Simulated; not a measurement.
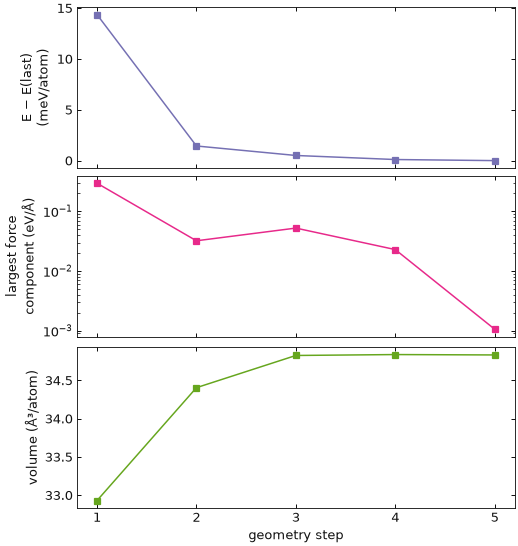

History of a geometry optimisation. Atoms and cell relax. A closing SCF on a freshly chosen basis isn't drawn.

The run: TlSbTe2 (R-3m, 4 atoms in the cell), by DFT PBE, scalar-relativistic, plane waves, PAW; cutoff 420 eV, 12×12×12 k-mesh, Gaussian smearing of 0.1 eV.

How did the optimisation end?

Answer. The optimisation met its thresholds at geometry 5, counting the start as the first. The energy fell by about 14 meV/atom from the first step to the last. The largest force component goes from about 0.3 eV/Å at the start to 1.1 × 10⁻³ eV/Å at the end.

What happens to the cell?

Answer. The volume grows from 32.9 to 34.8 Å³ per atom (+6 %). The start was compressed.

Run time: a run of the PBE cell relaxation behind this (4 atoms in its input) took 89 s of wall time on 2 threads of Intel Xeon Platinum 8581C (Emerald Rapids), with a peak memory of 1 GiB. The host was shared, and the program was a development build.
